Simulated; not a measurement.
# Band-structure calculation, with input and output: PbBrF (part 2 of 2)

PbBrF (P4/nmm, 6 atoms in the cell); DFT, HSE06, plane waves, PAW, no spin polarisation; cutoff 420 eV, 4×4×2 k-mesh, fixed occupations. The structure derives from an entry of the Crystallography Open Database. The geometry comes from this level: r2scan-rvv10 (a point of a series of strains). It belongs to a series of runs on one base structure; here: biaxial_xy strain -3.4%.

Geometry of the input (Å; fractional positions):
```
4.0287  0.0000  0.0000
0.0000  4.0287  0.0000
0.0000  0.0000  7.5554
Pb 0.0000  0.5000  0.1958
Pb 0.5000  0.0000  0.8042
Br 0.0000  0.5000  0.6439
Br 0.5000  0.0000  0.3561
F  0.5000  0.5000  0.0000
F  0.0000  0.0000  0.0000
```

```
hybrid outer 3: dexx = +5.675e-10 eV, tail = 8.37e-10 eV, Δε = 7.55e-5 eV (about 1.51e-5 eV left of the loop's levels), ΔF = 3.12e-4 eV/Å (tail 2.67e-4)
NSCF: frozen V_eff on 6 k-points
hybrid SCF converged: 3 outer / 15 inner (+3 warm-up), last move |dexx| = 5.67e-10 eV, tail = 8.37e-10 eV
Stability not checked: this state was not tested for a lower state beside it, because the functional holds exact exchange (a hybrid, or Hartree-Fock), whose exchange loop this test does not read (fock_operator; see scf.lower_state_search)
Free energy (F): -31010.568112 eV
Frozen-core exchange: fock
Harris-Foulkes:  -31010.568112 eV  (|F-HF|=2.07e-10)
Internal energy: -31010.568112 eV  (E = F + TS)
E sigma→0 (E₀):  -31010.568112 eV
Fermi energy:    6.514306 eV
--- Per-component energies (eV) ---
  E_band       = -238.548272
  E_kinetic    = 1259.770051
  E_local      = -4231.120420  (includes V_loc(G=0)·N_el)
  E_nonlocal   = 985.264464
  E_hartree    = 1672.842834
  E_xc         = -899.112859
  E_vxc        = -544.255807  (∫ρ·V_xc dr)
  E_exx        = -142.757608  (= α·E_x^exact, valence–valence)
  E_paw        = -25803.909369  (= ΣΔE_a)
  E_vpaw       = -768.381752  (= ΣTr[D̂ρ^β])
  E_aug_tail   = 0.004194  (compensation charges beyond the density's cutoff)
  E_ewald      = -3851.424393
  E_core_change = -0.125008  (= ΣΔE_core)
  E_smearing   = -0.000000  (= −TS)
  E_closure    = 0.000002  (closes the sum)
  Σ components = -31010.568112   (vs F -31010.568112, Δ=0.00e0)
--- Forces (eV/Å), atoms counted from 1 ---
  atom   1  Pb     0.00000000     0.00000000     0.08858550
  atom   2  Pb    -0.00000000     0.00000000    -0.08858550
  atom   3  Br    -0.00000000     0.00000000    -0.04481885
  atom   4  Br     0.00000000     0.00000000     0.04481885
  atom   5  F      0.00000000     0.00000000     0.00000000
  atom   6  F     -0.00000000     0.00000000    -0.00000000
  max |Σ_I F_I| component: 1.04e-17 eV/Å
--- Stress (GPa, compression-positive) ---
        6.789395      -0.000000       0.000000
       -0.000000       6.789395      -0.000000
        0.000000      -0.000000       5.200114
  P = ⅓ Tr σ = 6.2596 GPa (62.596 kbar)
--- Band table (eV; the first three rows and the last of 12) ---
  k-point 0: bands = ["-18.5545", "-18.0428", "-10.5573", "-10.5546", "-10.5350", "-10.5350", "-10.4986", "-10.4694", "-10.4694", "-10.4554", "-10.4419", "-10.3917", "-8.9375", "-8.1863", "-1.5590", "0.5827", "0.8693", "0.8693", "2.0841", "2.4880", "2.4880", "3.4648", "4.0829", "4.4132", "4.4132", "5.2198", "5.2198", "6.2423", "11.2023", "12.2162", "13.8308", "13.8308", "13.8312"]
  k-point 1: bands = ["-18.5544", "-18.0427", "-10.5576", "-10.5326", "-10.5326", "-10.5313", "-10.5189", "-10.4719", "-10.4719", "-10.4552", "-10.4421", "-10.3913", "-8.9660", "-8.1619", "-1.3060", "0.0113", "0.8891", "0.8891", "2.0838", "2.4858", "2.4858", "3.7905", "4.2306", "4.2306", "4.2900", "5.4077", "5.4077", "6.5143", "10.0249", "12.0987", "13.9640", "13.9640", "14.0055"]
  k-point 2: bands = ["-18.4767", "-18.1149", "-10.5437", "-10.5349", "-10.5269", "-10.5254", "-10.4910", "-10.4806", "-10.4720", "-10.4577", "-10.4550", "-10.3692", "-8.6816", "-8.1279", "-1.7754", "-0.3506", "0.9737", "1.1162", "1.8063", "2.2538", "2.5190", "2.6760", "3.6731", "4.7039", "5.1558", "5.3625", "5.9413", "6.2519", "11.6955", "12.3943", "12.6518", "12.9429", "13.5174"]
  k-point 11: bands = ["-18.2788", "-18.2788", "-10.6198", "-10.6198", "-10.4904", "-10.4904", "-10.4608", "-10.4608", "-10.4291", "-10.4291", "-10.3815", "-10.3815", "-7.9564", "-7.9564", "-1.5919", "-1.5919", "0.8165", "0.8165", "2.7380", "2.7380", "2.9405", "2.9405", "3.2822", "3.2822", "3.8502", "3.8502", "4.9272", "4.9272", "12.4729", "12.4729", "12.8578", "12.8578", "13.3936"]
```

**File bands.tsv**
```
# k_distance	band_0	band_1	band_2	band_3	band_4	band_5	band_6	band_7	band_8	band_9	band_10	band_11	band_12	band_13	band_14	band_15	band_16	band_17	band_18	band_19	band_20	band_21	band_22	band_23	band_24	band_25	band_26	band_27	band_28	band_29	band_30	band_31	band_32
# fermi_ev = 6.514306
# lock_threshold_ev = 1e-6
# [0, 0, 0] at k_distance = 0.000000
# [0, 0.5, 0] at k_distance = 0.779809
# [0.5, 0.5, 0] at k_distance = 1.559617
# [0, 0, 0.5] at k_distance = 2.738217
# [0, 0.5, 0.5] at k_distance = 3.518026
# [0.5, 0.5, 0.5] at k_distance = 4.297834
# levels_relative_to = fermi_ev
# free_energy_ev = -31010.568112
# largest_residual_norms_ev = 3.660e-4 3.644e-4 3.393e-4 5.104e-4 4.325e-4 4.308e-4 4.826e-4 4.883e-4 3.697e-4 3.726e-4 2.990e-4 3.239e-4 2.139e-4 2.131e-4 1.088e-3 1.416e-3 1.899e-3 1.925e-3 2.885e-3 2.892e-3 1.551e-3 1.566e-3 1.221e-3 1.266e-3 1.664e-3 1.676e-3 1.549e-3 1.584e-3 1.492e-3 1.766e-3 2.229e-3 2.498e-3 2.275e-3
0.000000	-25.068827	-24.557058	-17.071592	-17.068873	-17.049300	-17.049300	-17.012868	-16.983743	-16.983743	-16.969686	-16.956237	-16.905962	-15.451784	-14.700649	-8.073269	-5.931558	-5.645001	-5.645001	-4.430243	-4.026272	-4.026272	-3.049534	-2.431410	-2.101155	-2.101155	-1.294487	-1.294487	-0.271959	4.688021	5.701906	7.316454	7.316454	7.316870
0.779809	-24.807370	-24.807370	-17.050592	-17.050592	-17.027037	-17.027037	-16.999132	-16.999132	-16.979710	-16.979710	-16.914104	-16.914104	-14.755542	-14.755542	-8.089802	-8.089802	-5.286576	-5.286576	-4.823176	-4.823176	-4.242505	-4.242505	-1.775055	-1.775055	-1.246791	-1.246791	-0.258635	-0.258635	4.982581	4.982581	6.118381	6.118381	7.051956
1.559617	-24.793061	-24.793061	-17.142819	-17.142819	-17.000525	-17.000525	-16.967451	-16.967451	-16.943449	-16.943449	-16.900247	-16.900247	-14.469066	-14.469066	-8.044265	-8.044265	-5.545142	-5.545142	-3.980827	-3.980827	-3.966495	-3.966495	-3.776211	-3.776211	-1.948267	-1.948267	-1.143387	-1.143387	5.198543	5.198543	6.543264	6.543264	7.553504
2.738217	-25.068674	-24.557044	-17.071917	-17.046944	-17.046944	-17.045632	-17.033251	-16.986216	-16.986216	-16.969512	-16.956409	-16.905624	-15.480316	-14.676235	-7.820316	-6.502960	-5.625208	-5.625208	-4.430517	-4.028497	-4.028497	-2.723784	-2.283711	-2.283711	-2.224351	-1.106646	-1.106646	0.000000	3.510588	5.584410	7.449716	7.449716	7.491160
3.518026	-24.807348	-24.807348	-17.062740	-17.062740	-17.028513	-17.028513	-16.978224	-16.978224	-16.972727	-16.972727	-16.925640	-16.925640	-14.761883	-14.761883	-8.099394	-8.099394	-5.161972	-5.161972	-4.820014	-4.820014	-4.399951	-4.399951	-1.584254	-1.584254	-1.258402	-1.258402	-0.338470	-0.338470	4.813057	4.813057	6.167747	6.167747	6.446399
4.297834	-24.793059	-24.793059	-17.134117	-17.134117	-17.004695	-17.004695	-16.975115	-16.975115	-16.943448	-16.943448	-16.895772	-16.895772	-14.470685	-14.470685	-8.106173	-8.106173	-5.697788	-5.697788	-3.776294	-3.776294	-3.573786	-3.573786	-3.232102	-3.232102	-2.664107	-2.664107	-1.587136	-1.587136	5.958565	5.958565	6.343452	6.343452	6.879321
```

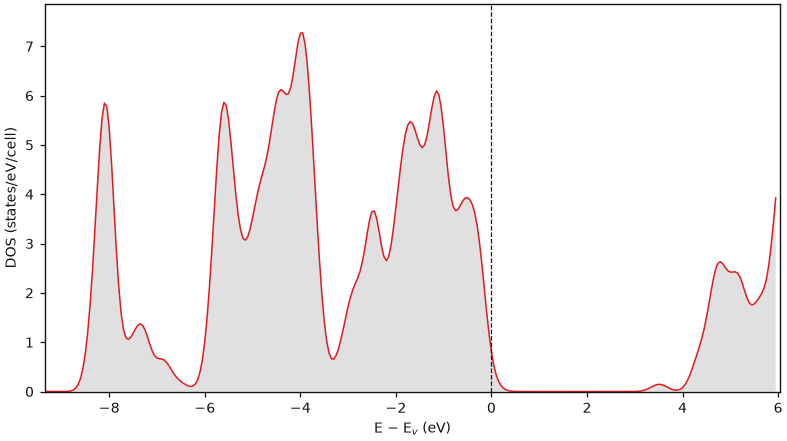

*Density of states (the curve is built from the levels of the k mesh with Gaussians 0.4 eV wide, which also blur the band edges), with energies from the valence-band top.*

There is a gap of 3.51 eV on the k-point mesh. Small ripples come from the finite k-point mesh.

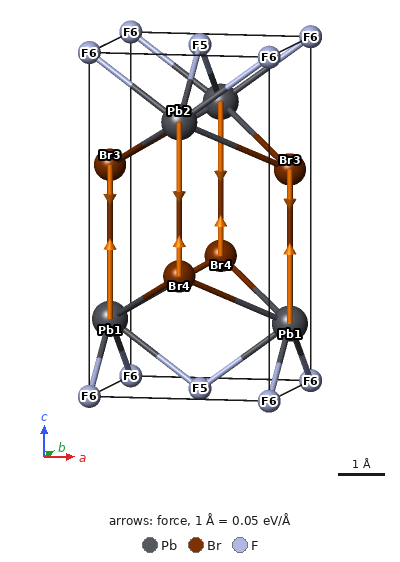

*Forces on the atoms as orange arrows (ball-and-stick view of the cell of the calculation, seen slightly off an axis; atoms are numbered from 1 in the order of the input).*

The largest act on Pb1, Pb2 (0.09 eV/Å); Br3, Br4 (0.04 eV/Å). The geometry is not a stationary point of this energy.

**Summary**

| quantity | value |
| --- | --- |
| outcome | converged |
| space group (tolerance 0.01 Å) | P4/nmm (129) |
| electrons treated | 56 |
| free energy | −31010.5681 eV |
| Fermi energy | 6.514 eV |
| gap on the k-point mesh | 3.51 eV |
| pressure | 6.26 GPa |
| largest force (length of the vector) | 0.089 eV/Å |
| wall time | 36 s (CPU time 2.1 min) |
| peak memory | 1.6 GiB |

**Notes**

Warnings of the run: the exchange loop's threshold is looser than advised for the stress; the SCF threshold is looser than advised for the printed stress. Spin–orbit coupling is left out, which matters for Pb. The cell is under a pressure of 6.3 GPa at this level, so it is not at its volume of zero pressure.

Hardware: 4 threads of Arm Neoverse V2. The host was shared with other jobs. The program was a development build.
